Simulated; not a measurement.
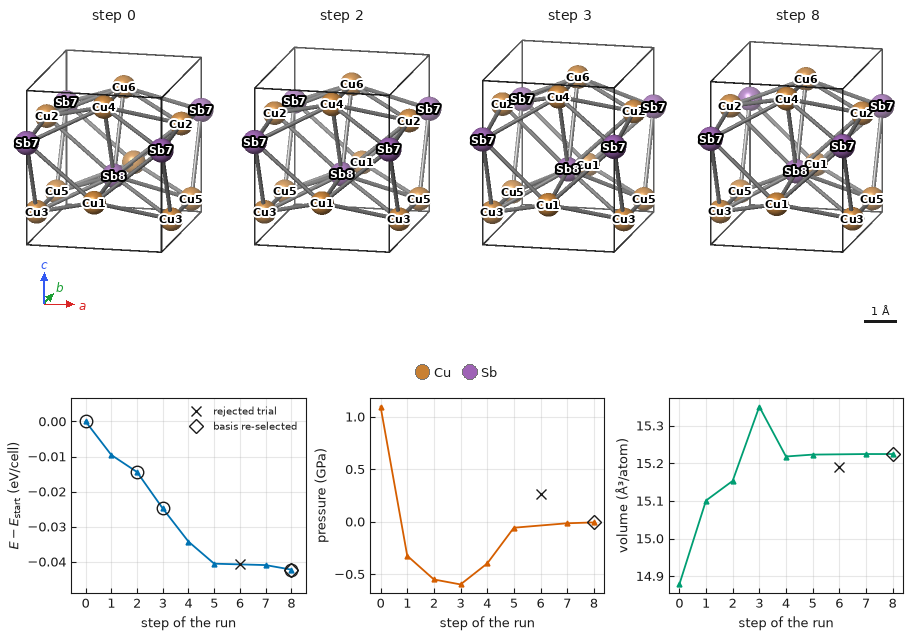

Frames of a relaxation of crystalline Cu$_{3}$Sb (built on the database_59 type), marked on the history of the run. The picture is a ball-and-stick view of the cell of the calculation, seen slightly off an axis.

Case: structure listed in a database for this formula (Pmmn, No. 59).

Theory: DFT PBE, scalar-relativistic, plane waves, PAW.

Input file:
```yaml
crystal:
  lattice:
    - [4.343706, 0.0, 0.0]
    - [0.0, 5.49945, 0.0]
    - [0.0, 0.0, 4.98255]
  atoms:
    - { symbol: Cu, position: [0.5, 0.0, 0.296682] }
    - { symbol: Cu, position: [0.0, 0.5, 0.703318] }
    - { symbol: Cu, position: [0.0, 0.248254, 0.148797] }
    - { symbol: Cu, position: [0.5, 0.251746, 0.851203] }
    - { symbol: Cu, position: [0.0, 0.751746, 0.148797] }
    - { symbol: Cu, position: [0.5, 0.748254, 0.851203] }
    - { symbol: Sb, position: [0.0, 0.0, 0.660008] }
    - { symbol: Sb, position: [0.5, 0.5, 0.339992] }
basis:
  ecutwfc: 420
kpoints:
  mp_grid: { grid: [10, 8, 8] }
hamiltonian:
  xc: pbe
scf:
  occupations: { method: gaussian, width: 0.1 }
output:
  forces: true
  stress: true
  eigenvalues: true
relax:
  adjacent_minimum: "off"
  f_tol: 0.01
  max_steps: 80
  cell: { stress_tol: 0.05 }
```

Launched with:
```bash
dft run input.yaml --threads 1 --pin off --max-ram 2560MiB --backend cpu --events-out ev --progress --plain --runs-dir out
```

Describe the path.

Over 6 accepted moves (8 points after the start) the energy falls by 42.2 meV per cell of the calculation. The largest force component goes from 0.072 to 0.0052 eV/Å. The pressure goes from 1.10 to −0.01 GPa. The line search rejected the trial step at point 6 of the run, counted from 0. The SCF was repeated once at an unchanged geometry on a basis and grid sized afresh for the cell, which shifted the energy by 1.3 meV per cell of the calculation at most. The largest moves relative to the cell, 0.14 Å, are those of Cu1 and Cu2. Cu2 goes along +c. By element the largest moves are Cu 0.14 Å, Sb 0.05 Å. The drawn cell changes as follows: a 4.344 → 4.257 Å (−2.0 %), b 5.499 → 5.430 Å (−1.3 %), c 4.983 → 5.269 Å (+5.7 %); the volume changes by +2.3 %. Among the contacts that change: Cu3–Sb7 2.792 → 2.926 Å, Cu3–Sb7 (another image) 2.890 → 2.984 Å, Cu1–Sb7 2.827 → 2.919 Å, Cu1–Cu3 2.669 → 2.603 Å. The space group stays Pmmn (No. 59). From step 0 to 2: Cu atoms move most (0.04 Å), volume +1.9 %, energy −14.4 meV per cell of the calculation. From step 2 to 3: Cu atoms move most (0.13 Å), volume +1.3 %, energy −10.4 meV per cell of the calculation. From step 3 to 8: Sb atoms move most (0.05 Å), volume −0.8 %, energy −17.4 meV per cell of the calculation.

| step | E − E(0), meV/atom | largest force component, eV/Å | pressure, GPa | volume, Å³/atom | note |
| --- | --- | --- | --- | --- | --- |
| 0 | 0.00 | 0.0724 | 1.10 | 14.878 |  |
| 1 | -1.19 | 0.0721 | -0.32 | 15.101 |  |
| 2 | -1.80 | 0.0756 | -0.55 | 15.153 |  |
| 3 | -3.10 | 0.1441 | -0.60 | 15.351 |  |
| 4 | -4.28 | 0.0570 | -0.40 | 15.218 |  |
| 5 | -5.07 | 0.0223 | -0.06 | 15.223 |  |
| 6 | -5.07 | 0.0216 | 0.26 | 15.189 | rejected |
| 7 | -5.12 | 0.0049 | -0.01 | 15.225 |  |
| 8 | -5.28 | 0.0052 | -0.01 | 15.225 | same geometry, new basis |

Run time: the PBE cell relaxation behind this (8 atoms in its input) took 18 min of wall time on one thread of Arm Neoverse V2, with a peak memory of 1.2 GiB. The host was shared, so the time is rough. The program was a development build.
